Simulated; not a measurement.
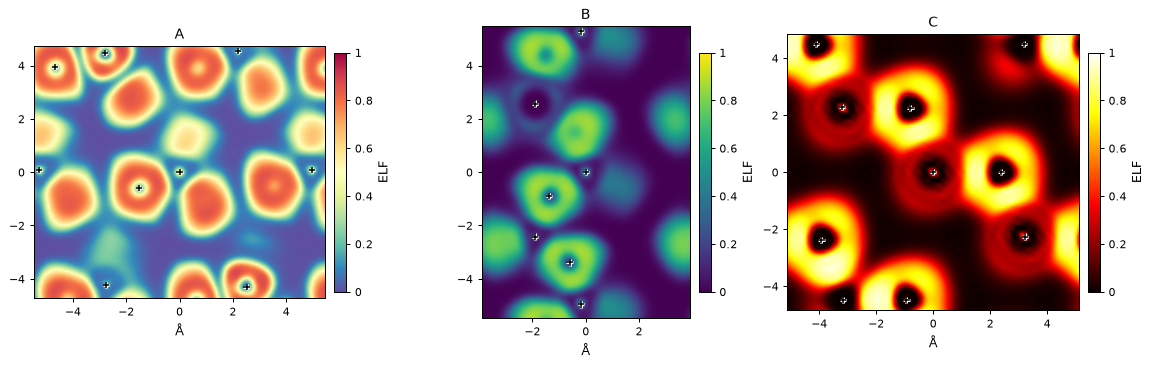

The ELF of 3 systems, each on a plane through atoms (crosses mark nuclei in the plane).

Computed with DFT PBE, scalar-relativistic, plane waves, PAW.

System 1: ZrSi$_{7}$O$_{16}$ (cell with a defect), the (111) plane of the calculation cell. 

```
Zr Si O
1.0
     5.02630   -5.02630    0.00000
    -5.02630   -5.02630    0.00000
     0.00000    0.00000   -7.37173
Zr Si O
1 7 16
Direct
  0.50000 0.50000 0.00000
  0.00000 0.50000 0.52663
  0.00000 0.00000 0.00000
  0.50000 0.00000 0.47337
  0.77036 0.25767 0.26412
  0.25767 0.22964 0.73588
  0.22964 0.74233 0.26412
  0.74233 0.77036 0.73588
  0.93069 0.31622 0.41152
  0.44529 0.28008 0.85092
  0.42525 0.82100 0.35462
  0.90811 0.84146 0.87019
  0.84146 0.09189 0.12981
  0.31622 0.06931 0.58848
  0.28008 0.55471 0.14908
  0.82100 0.57475 0.64538
  0.71992 0.44529 0.14908
  0.17900 0.42525 0.64538
  0.15854 0.90811 0.12981
  0.68378 0.93069 0.58848
  0.57475 0.17900 0.35462
  0.09189 0.15854 0.87019
  0.06931 0.68378 0.41152
  0.55471 0.71992 0.85092
```

System 2: Si$_{7}$SnO$_{16}$ (cell with a defect), the (011) plane of the calculation cell. 

System 3: BeGa$_{15}$P$_{16}$ (cell with a defect), the (001) plane of the calculation cell. Spin-polarised.

```
Be Ga P
1.0
    -5.50512   -5.50512    5.50512
     5.50512    5.50512    5.50512
    -5.50512    5.50512   -5.50512
Be Ga P
1 15 16
Direct
  0.25000 0.50000 0.25000
  0.49864 0.50000 0.00365
  0.25000 0.74864 0.00365
  0.75000 0.50000 0.75000
  0.49635 0.74635 0.74499
  0.25000 0.00000 0.75000
  0.00365 0.50000 0.49864
  0.74499 0.74635 0.49635
  0.49635 0.99499 0.49635
  0.25000 0.25365 0.49864
  0.00365 0.74864 0.25000
  0.75000 0.00000 0.25000
  0.49864 0.25365 0.25000
  0.00136 0.00501 0.00136
  0.75501 0.25136 0.00136
  0.00136 0.25136 0.75501
  0.01531 0.26531 0.01531
  0.25000 0.25047 0.74960
  0.00047 0.50000 0.74960
  0.49953 0.24913 0.49953
  0.25000 0.50000 0.48469
  0.99913 0.74953 0.49953
  0.74960 0.25047 0.25000
  0.48469 0.50000 0.25000
  0.25000 0.73469 0.25000
  0.00047 0.99960 0.25000
  0.74960 0.50000 0.00047
  0.49953 0.74953 0.99913
  0.25000 0.99960 0.00047
  0.75040 0.75087 0.75040
  0.50087 0.00040 0.75040
  0.75040 0.00040 0.50087
```

Which map belongs to which system?

Answer. Panel A is system 1, ZrSi$_{7}$O$_{16}$: the plane holds Zr, Si and O. Si–O (1.63 Å): the ELF peaks at about 0.85 between the atoms (a shared but strongly polarised pair). Panel B is system 2, Si$_{7}$SnO$_{16}$: the plane holds Sn, Si and O. Si–O (1.63 Å): the ELF peaks at about 0.85 between the atoms, as expected for a polar covalent bond. Panel C is system 3, BeGa$_{15}$P$_{16}$: the plane holds Be, Ga and P. Be–P (2.24 Å): the ELF peaks at about 0.95 between the atoms.

Cost: 3 timed runs behind this (PBE relaxation; inputs of 24 to 32 atoms) took 8.3 to 95 s of wall time each, on 8 threads of Arm Neoverse N1 or Arm Neoverse V1. Launch command: `dft run input.yaml --threads 8 --pin off --max-ram 16384MiB --backend cpu --events-out ev --progress --plain --runs-dir out`. The hosts were shared with other jobs. The program was a development build.
